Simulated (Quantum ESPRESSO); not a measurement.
# Single-point calculation, with input and output: Ta

Ta (P-1, 1 atom in the cell), computed with Kohn-Sham DFT of a periodic cell, PW91, PseudoDojo 0.5 SR PBE stringent, no spin polarisation (Quantum ESPRESSO 7.5).

The structure derives from an entry of the Crystallography Open Database.

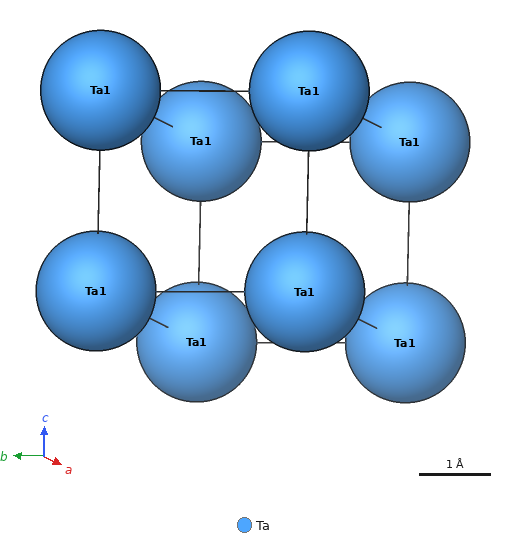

The structure as given in the input (spheres-only view of the reduced cell, seen at an oblique angle; atoms are numbered from 1 in the order of the input).

Summary

| quantity | value |
| --- | --- |
| outcome | converged |
| space group (tolerance 0.01 Å) | P-1 (2) |
| electrons treated | 27 |
| free energy | −8827.9690 eV |
| Fermi energy | 22.695 eV |
| gap on the k-point mesh | none (metallic) |
| pressure | −0.57 GPa |
| largest force (length of the vector) | under 0.001 eV/Å |
| hardware | 1 thread of Arm Neoverse V1, 24 GiB of memory available, shared host |
| wall time | 7 min |
| peak memory | 0.44 GiB |

The record of the run, not the program, notes: potentials made for another functional. Points of doubt noted for this run: potentials made for another functional. Spin–orbit coupling is left out, which matters for Ta.

Input file
```
&CONTROL
  calculation = 'scf'
  prefix = 'pwscf'
  outdir = './tmp'
  pseudo_dir = './pseudo'
  tprnfor = .true.
  tstress = .true.
  disk_io = 'nowf'
/
&SYSTEM
  ibrav = 0
  A = 2.99875138
  nat = 1
  ntyp = 1
  ecutwfc = 132
  nbnd = 21
  input_dft = 'pw91'
  occupations = 'smearing'
  smearing = 'mp'
  degauss = 0.00734986
/
&ELECTRONS
  conv_thr = 2d-10
  electron_maxstep = 120
  mixing_beta = 0.5
/
ATOMIC_SPECIES
Ta   180.9479 Ta.upf
CELL_PARAMETERS alat
  -0.0106861143    0.6993980941    0.7146524431
   0.7062449439   -0.0061458913    0.7101122201
   0.6955238150    0.6841364088    0.0045752376
ATOMIC_POSITIONS alat
Ta     0.0038758902   -0.0022957606    0.0020176238
K_POINTS automatic
9 9 9 0 0 0
```

Run as:
```bash
OMP_NUM_THREADS=1 pw.x -in pw.in > pw.out
```

The program's output
```
This program is part of the open-source Quantum ESPRESSO suite
     for quantum simulation of materials; please cite
         "P. Giannozzi et al., J. Phys.:Condens. Matter 21 395502 (2009);
         "P. Giannozzi et al., J. Phys.:Condens. Matter 29 465901 (2017);
         "P. Giannozzi et al., J. Chem. Phys. 152 154105 (2020);
          URL
     in publications or presentations arising from this work. More details at

     IMPORTANT: XC functional enforced from input :
     Exchange-correlation= PW91
                           (   1   4   2   2   0   0   0)
     Any further DFT definition will be discarded
     Please, verify this is what you really want

     G-vector sticks info
     --------------------
     sticks:   dense  smooth     PW     G-vecs:    dense   smooth      PW
     Sum        1167    1167    361                26005    26005    4353

     Using Slab Decomposition

     bravais-lattice index     =            0
     lattice parameter (alat)  =       5.6668  a.u.
     unit-cell volume          =     126.7868 (a.u.)^3
     number of atoms/cell      =            1
     number of atomic types    =            1
     number of electrons       =        27.00
     number of Kohn-Sham states=           21
     kinetic-energy cutoff     =     132.0000  Ry
     charge density cutoff     =     528.0000  Ry
     scf convergence threshold =      2.0E-10
     mixing beta               =       0.5000
     number of iterations used =            8  plain     mixing
     Exchange-correlation= PW91
                           (   1   4   2   2   0   0   0)

     celldm(1)=   5.666819  celldm(2)=   0.000000  celldm(3)=   0.000000
     celldm(4)=   0.000000  celldm(5)=   0.000000  celldm(6)=   0.000000

     crystal axes: (cart. coord. in units of alat)
               a(1) = (  -0.010686   0.699398   0.714652 )
               a(2) = (   0.706245  -0.006146   0.710112 )
               a(3) = (   0.695524   0.684136   0.004575 )

     reciprocal axes: (cart. coord. in units 2 pi/alat)
               b(1) = ( -0.697331  0.704259  0.699628 )
               b(2) = (  0.697156 -0.713499  0.708694 )
               b(3) = (  0.719149  0.735318 -0.708869 )

     PseudoPot. # 1 for Ta read from file:
     Ta.upf
     Pseudo is Norm-conserving + core correction, Zval = 27.0
     Generated using ONCVPSP code by D. R. Hamann
     Using radial grid of 1450 points,  8 beta functions with:
                l(1) =   0
                l(2) =   0
                l(3) =   1
                l(4) =   1
                l(5) =   2
                l(6) =   2
                l(7) =   3
                l(8) =   3

     atomic species   valence    mass     pseudopotential
     Ta               27.00   180.94790     Ta( 1.00)

     No symmetry found

   Cartesian axes

     site n.     atom                  positions (alat units)
         1        Ta     tau(   1) = (   0.0038759  -0.0022958   0.0020176  )

     number of k points=   365  Methfessel-Paxton smearing, width (Ry)=  0.0073

     Number of k-points >= 100: set verbosity='high' to print them.

     Dense  grid:    26005 G-vectors     FFT dimensions: (  45,  45,  45)

     Initial potential from superposition of free atoms

     starting charge      26.9991, renormalised to      27.0000
     Starting wfcs are   17 randomized atomic wfcs +    4 random wfcs

     Self-consistent Calculation

     iteration #  1     ecut=   132.00 Ry     beta= 0.50
     Davidson diagonalization with overlap
     ethr =  1.00E-02,  avg # of iterations =  3.7

     Threshold (ethr) on eigenvalues was too large:
     Diagonalizing with lowered threshold

     Davidson diagonalization with overlap
     ethr =  1.16E-04,  avg # of iterations =  2.0

     total energy              =    -648.83960846 Ry
     estimated scf accuracy    <       0.03159180 Ry

     iteration #  2     ecut=   132.00 Ry     beta= 0.50
     Davidson diagonalization with overlap
     ethr =  1.17E-04,  avg # of iterations =  2.0

     total energy              =    -648.84368847 Ry
     estimated scf accuracy    <       0.00226438 Ry

     iteration #  3     ecut=   132.00 Ry     beta= 0.50
     Davidson diagonalization with overlap
     ethr =  8.39E-06,  avg # of iterations =  1.6

     total energy              =    -648.84373645 Ry
     estimated scf accuracy    <       0.00031226 Ry

     iteration #  4     ecut=   132.00 Ry     beta= 0.50
     Davidson diagonalization with overlap
     ethr =  1.16E-06,  avg # of iterations =  1.4

     total energy              =    -648.84375172 Ry
     estimated scf accuracy    <       0.00000303 Ry

     iteration #  5     ecut=   132.00 Ry     beta= 0.50
     Davidson diagonalization with overlap
     ethr =  1.12E-08,  avg # of iterations =  2.0

     total energy              =    -648.84375245 Ry
     estimated scf accuracy    <       0.00000034 Ry

     iteration #  6     ecut=   132.00 Ry     beta= 0.50
     Davidson diagonalization with overlap
     ethr =  1.26E-09,  avg # of iterations =  2.0

     total energy              =    -648.84375249 Ry
     estimated scf accuracy    <          5.7E-09 Ry

     iteration #  7     ecut=   132.00 Ry     beta= 0.50
     Davidson diagonalization with overlap
     ethr =  2.10E-11,  avg # of iterations =  2.0

     total energy              =    -648.84375249 Ry
     estimated scf accuracy    <          5.9E-10 Ry

     iteration #  8     ecut=   132.00 Ry     beta= 0.50
     Davidson diagonalization with overlap
     ethr =  2.20E-12,  avg # of iterations =  2.0

     End of self-consistent calculation

     Number of k-points >= 100: set verbosity='high' to print the bands.

     the Fermi energy is    22.6954 ev

!    total energy              =    -648.84375249 Ry
     estimated scf accuracy    <          2.6E-11 Ry
     smearing contrib. (-TS)   =       0.00003919 Ry
     internal energy E=F+TS    =    -648.84379168 Ry

     The total energy is F=E-TS. E is the sum of the following terms:
     one-electron contribution =    -320.89905361 Ry
     hartree contribution      =     196.41546962 Ry
     xc contribution           =    -105.28790105 Ry
     ewald contribution        =    -419.07230663 Ry

     convergence has been achieved in   8 iterations

     Forces acting on atoms (cartesian axes, Ry/au):

     atom    1 type  1   force =     0.00000000    0.00000000    0.00000000

     Total force =     0.000000     Total SCF correction =     0.000037

     Computing stress (Cartesian axis) and pressure

          total   stress  (Ry/bohr**3)                   (kbar)     P=       -5.69
  -0.00001449   0.00014425   0.00000004           -2.13       21.22        0.01
   0.00014425  -0.00004892  -0.00006379           21.22       -7.20       -9.38
   0.00000004  -0.00006379  -0.00005261            0.01       -9.38       -7.74

=------------------------------------------------------------------------------=
   JOB DONE.
=------------------------------------------------------------------------------=
```

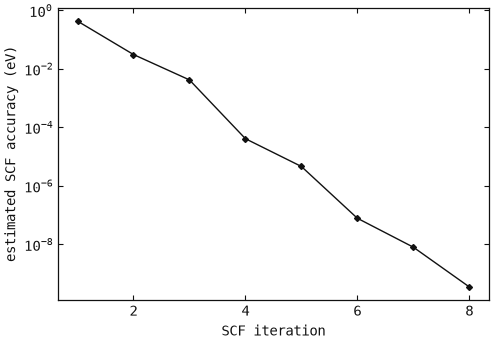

Convergence of the self-consistent field: estimated SCF accuracy against the iteration. The field takes 8 iterations in all.
